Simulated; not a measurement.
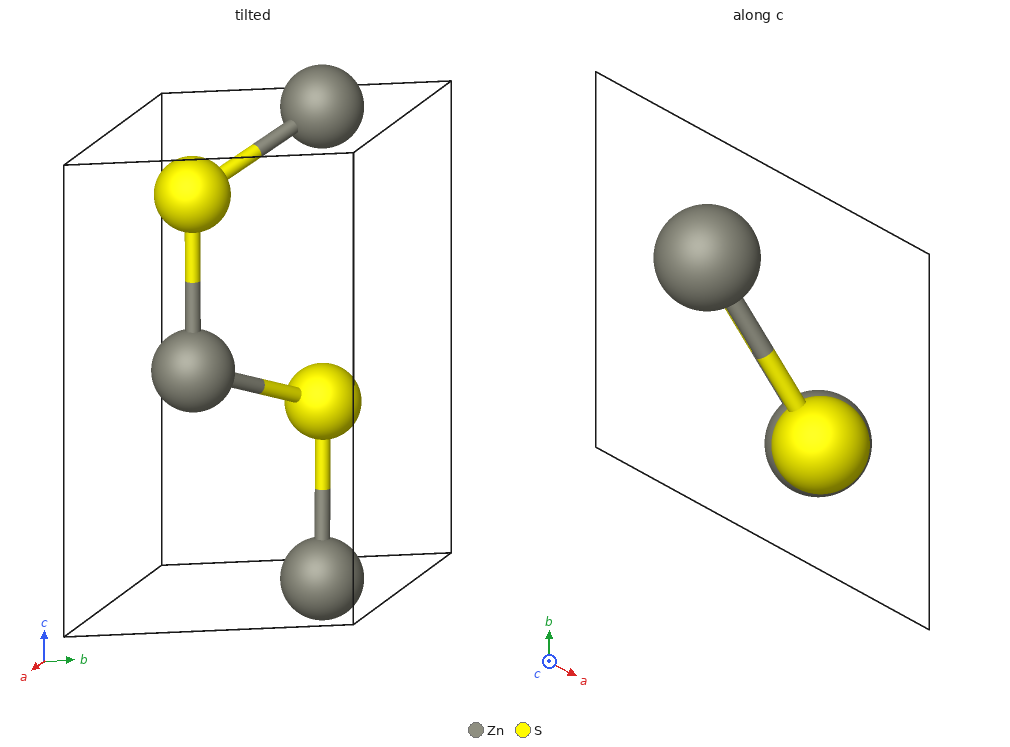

A ball-and-stick rendering, viewed slightly off an axis and along the c axis. Atoms at the boundary of the unit cell (the box) are drawn once for each face, edge or corner they touch.

ZnS, a = 3.806 Å, b = 3.756 Å, c = 6.244 Å, α = 90.00°, β = 90.00°, γ = 118.71°. Strictly the space group is P2_1 (No. 4, within 0.01 Å). It is a distorted form of a primitive hexagonal structure, space group P6_3mc (No. 186) within 0.25 Å: wurtzite. The model was built from a structure based on an entry of the Crystallography Open Database. The cell was then strained or its atoms displaced on purpose. It was run through an electronic-structure code as a DFT input.

This one geometry was computed with an electronic-structure code (DFT, plane waves, PAW) at three levels of theory: r2SCAN, PBE and HSE06. It was relaxed with r2SCAN and then strained.

Which level gives the highest pressure at this volume, and what does that say about its equilibrium volume?

Highest: PBE (2.3 GPa), which points to the largest equilibrium volume. Lowest, with the smallest volume: r2SCAN (0.0 GPa). Levels within 0.5 GPa of each other can't be told apart.

How does the band gap change with the level of theory?

PBE: a gap of 2.14 eV, direct; r2SCAN: a gap of 2.71 eV, direct; HSE06: a gap of 3.37 eV, direct.

Collect the results in a table.

| level | cutoff (eV) | k-mesh of the run's cell | gap (eV) | pressure (GPa) |
| --- | --- | --- | --- | --- |
| r2SCAN | 500 | 12×12×4 | 2.71 | 0.0 |
| PBE | 420 | 12×12×4 | 2.14 | 2.3 |
| HSE06 | 420 | 6×6×4 | 3.37 | 1.6 |

Gaps are taken on the k-mesh, the band path or extra points of each run.

Wall times with 4 atoms in the input: PBE single point, 6.4 s; r2SCAN single point, 12 s; HSE06 single point, 71 s. They ran on 4 threads of Intel Xeon 6975P-C (Granite Rapids). Launch command: `dft run input.yaml --threads 4 --pin off --max-ram 4608MiB --backend cpu --events-out ev --progress --plain --runs-dir out`. This isn't a like-for-like benchmark. The hosts were shared, and the program was a development build.
